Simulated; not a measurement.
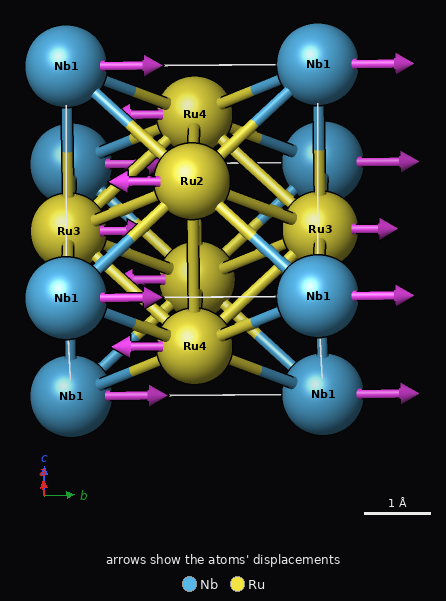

One vibrational mode of solid NbRu₃ at the zone centre. The pink arrows are the displacements of the atoms (eigenvector over the root of the mass), of arbitrary overall length and sign. Style: ball-and-stick. Shown: the cell of the calculation, from a free direction.

Method: DFT PBEsol, scalar-relativistic, plane waves, PAW.

Input
```yaml
crystal:
  lattice:
    - [3.8539991268, 0.0, 0.0]
    - [0.0, 3.8539991268, 0.0]
    - [0.0, 0.0, 3.8539991268]
  atoms:
    - { symbol: Nb, position: [0.0, 0.0, 0.0] }
    - { symbol: Ru, position: [0.0, 0.5, 0.5] }
    - { symbol: Ru, position: [0.5, 0.0, 0.5] }
    - { symbol: Ru, position: [0.5, 0.5, 0.0] }
basis:
  ecutwfc: 420
kpoints:
  mp_grid: { grid: [12, 12, 12] }
hamiltonian:
  xc: pbesol
scf:
  occupations: { method: fermi_dirac, width: 0.15 }
output:
  eigenvalues: true
phonons:
  method: dfpt
  eigenvectors: true
```

Run as
```bash
dft run input.yaml --threads 1 --pin off --max-ram 3072MiB --backend cpu --events-out ev --progress --plain --runs-dir out
```

The frequencies depend somewhat on the k-mesh and the smearing.

> What mode is this, and where does it lie in the spectrum?

This is the T₁u mode (triply degenerate; one member of the set is drawn) at 26.1 meV, the highest optical level, infrared-active by symmetry. All motion is along b; the kinetic energy is shared as Ru 68 %, Nb 32 %. In this calculation the crystal has no gap, so free carriers would screen its infrared response.

Time and hardware: a run of the PBEsol phonon calculation behind this took 4 min on one thread of Arm Neoverse V2, with a peak memory of 2.1 GiB. The host was shared with other jobs. The program was a development build.
